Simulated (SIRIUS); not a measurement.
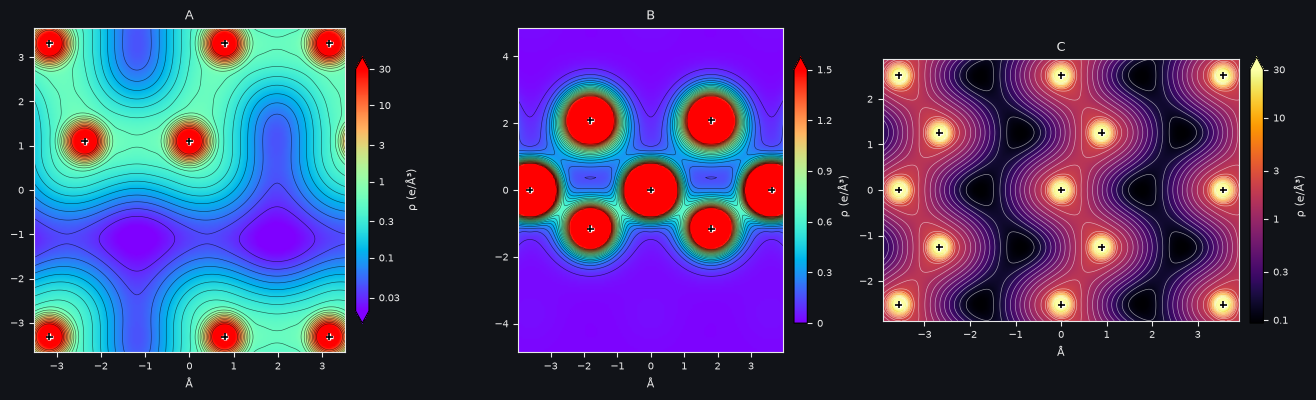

The electron density of 3 systems, each on a plane through atoms (crosses mark nuclei in the plane).

Theory: Kohn-Sham DFT of a periodic cell, PBEsol, all-electron FP-LAPW in SIRIUS 7.12.0.

System 1: ZrBrN, the (010) plane of the conventional cell. Space group Pmmn; a structure from a database of computed crystals, not necessarily the ambient phase.

```
Zr Br N
1.0
     3.61974    0.00000    0.00000
     0.00000    4.11929    0.00000
     0.00000    0.00000    9.02239
Zr Br N
2 2 2
Direct
  0.50000 0.00000 0.90199
  0.00000 0.50000 0.09801
  0.50000 0.50000 0.32986
  0.00000 0.00000 0.67014
  0.50000 0.50000 0.96949
  0.00000 0.00000 0.03051
```

System 2: Si, the (110) plane of the conventional cell. Space group P6₃/mmc; a structure from a database of computed crystals, not necessarily the ambient phase.

```yaml
crystal:
  lattice:
    - [3.83132, 0.00000, 0.00000]
    - [-1.91566, 3.31802, 0.00000]
    - [0.00000, 0.00000, 6.33262]
  atoms:
    - { symbol: Si, position: [0.66667, 0.33333, 0.93699] }
    - { symbol: Si, position: [0.33333, 0.66667, 0.43699] }
    - { symbol: Si, position: [0.66667, 0.33333, 0.56301] }
    - { symbol: Si, position: [0.33333, 0.66667, 0.06301] }
```

System 3: C, the (101) plane of the conventional cell. Space group Fd-3m.

```
CELL_PARAMETERS angstrom
3.56674 0.00000 0.00000
0.00000 3.56674 0.00000
0.00000 0.00000 3.56674
ATOMIC_POSITIONS crystal
C 0.25000 0.25000 0.25000
C 0.75000 0.75000 0.25000
C 0.75000 0.25000 0.75000
C 0.25000 0.75000 0.75000
C 0.00000 0.00000 0.00000
C 0.50000 0.50000 0.00000
C 0.50000 0.00000 0.50000
C 0.00000 0.50000 0.50000
```

Which map belongs to which system?

Panel A is system 2, Si: the plane holds Si. Si–Si (2.35 Å): ρ is about 0.57 e/Å³ halfway. Panel B is system 1, ZrBrN: the plane holds Zr, Br and N. Zr–N (2.15 Å): ρ at the midpoint is about 0.65 e/Å³. Panel C is system 3, C: the plane holds C. C–C (1.54 Å): the density is about 1.6 e/Å³ at the midpoint.

Wall-clock times: PBEsol single point (2 atoms), 16 s; PBEsol band structure (2 runs, 4 to 6 atoms), 2.6 to 48 min each. They ran on one thread of various Arm Neoverse and Intel Xeon processors. This isn't a like-for-like benchmark. The hosts were shared with other jobs.
